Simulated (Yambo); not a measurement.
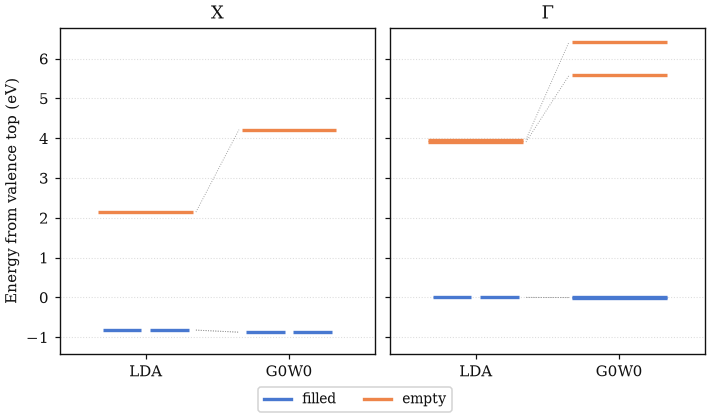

Levels at X and Γ in LDA and in G0W0, each set counted from its own valence top. Only the states that were corrected are drawn, so degenerate partners can be missing.

System: rocksalt CaS, space group Fm-3m (No. 225), 2 atoms in the primitive cell; cubic a = 5.686 Å. Starting point: LDA, PseudoDojo 0.4.1 SR LDA standard, no spin polarisation, no spin-orbit coupling, 6×6×6 k mesh, 980 eV cutoff, fixed occupations (Yambo). Many-body step: G0W0 with frequency dependence of W plasmon pole, bands in the response 158, bands in the self-energy 158, cutoff of the response matrix 8 Ry and cutoff of exchange and Vxc 72 Ry.

**By how much does the gap open?**

Over the k points that were corrected, the smallest gap goes from 2.14 eV in LDA (Γ to X) to 4.21 eV in G0W0 (Γ to X), a change of +2.07 eV (+97 %).

**What are the quasiparticle weights at the band edges?**

The quasiparticle weight (renormalisation factor) lies between 0.79 and 0.82 for the top filled and first empty levels.

**Is the correction a rigid shift of the empty levels?**

Counted from the valence top, the lowest empty level moves by +2.07 eV at X and +1.68 eV at Γ: a spread of 0.39 eV on a mean of 1.88 eV, so one scissor shift describes this level only roughly. Only two empty levels a point were corrected, so a higher one could drop under them.

```csv
k point,LDA direct gap (eV),G0W0 direct gap (eV)
X,2.97,5.09
Γ,3.90,5.58
```

The k mesh is thin for GW. Bands, cutoffs and mesh are finite, so these values aren't at the basis limit.

The Yambo run behind this (2 atoms in its input) needed 27 min of wall time on one thread of Intel Xeon Platinum 8259CL (Skylake/Cascade Lake). The host was shared with other jobs, which can slow a run. The ground-state run before it isn't counted.
